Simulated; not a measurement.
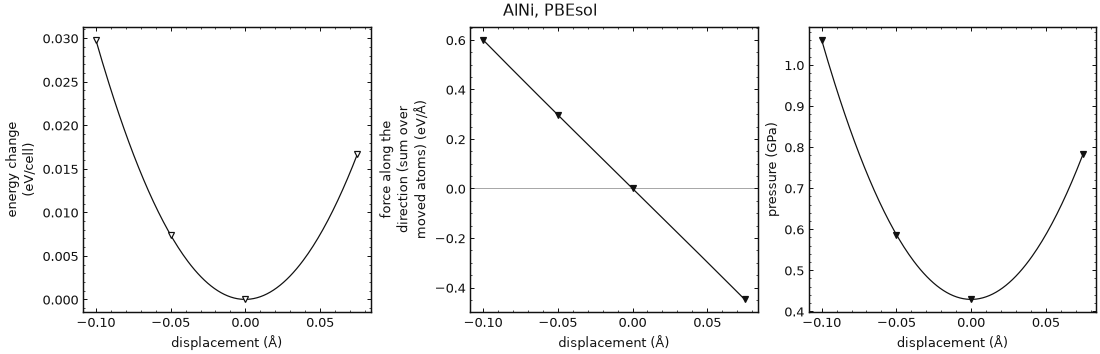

The figure shows the energy change, force along the direction (sum over moved atoms) and pressure against displacement for AlNi, space group Cmmm (No. 65).

Structure:
```
CELL_PARAMETERS angstrom
1.93869 -1.95319 0.00000
1.93869 1.95319 0.00000
0.00000 0.00000 3.09943
ATOMIC_POSITIONS crystal
Al 0.00000 0.00000 0.00000
Ni 0.50000 0.50000 0.50000
```

Computed with an electronic-structure code: all atoms of one element of a crystal moved along a line, all else fixed, by plane-wave density functional theory with PAW datasets, free energies less that of the undisturbed cell, pressure positive in compression; scalar-relativistic. Level: PBEsol, no spin polarisation.

- wave cutoff: 420 eV
- k mesh: 18×18×16
- occupations: Gaussian
- smearing width: 0.15 eV
- k shift: (0, 0, 0) (mesh steps)
- start: as given
- moved element: Ni
- direction: (1, 0, 0) (Cartesian unit vector)

Q: Is the starting structure at a minimum along this coordinate?

A: Yes: the energy rises on both sides of the starting structure, which is therefore a minimum along this path.

Q: What does the force along the direction (sum over moved atoms) do across the range?

A: It falls from 0.60 eV/Å at displacement −0.100 Å to −0.45 eV/Å at 0.075 Å, and changes sign near 0.000 Å.

Limits of the calculation: no spin polarisation, a magnetic state may lie lower; reference crystal is not relaxed.

Timing: 4 of the runs behind this (PBEsol single point; inputs of 2 atoms) took 13 to 40 s of wall time each, on one thread of Intel Xeon Platinum 8375C (Ice Lake), where recorded. Launch command of the longest: `dft run input.yaml --threads 1 --pin off --max-ram 1228MiB --backend cpu --events-out ev --progress --plain --runs-dir out`. Some hosts were shared, so the times are rough. The program was a development build.
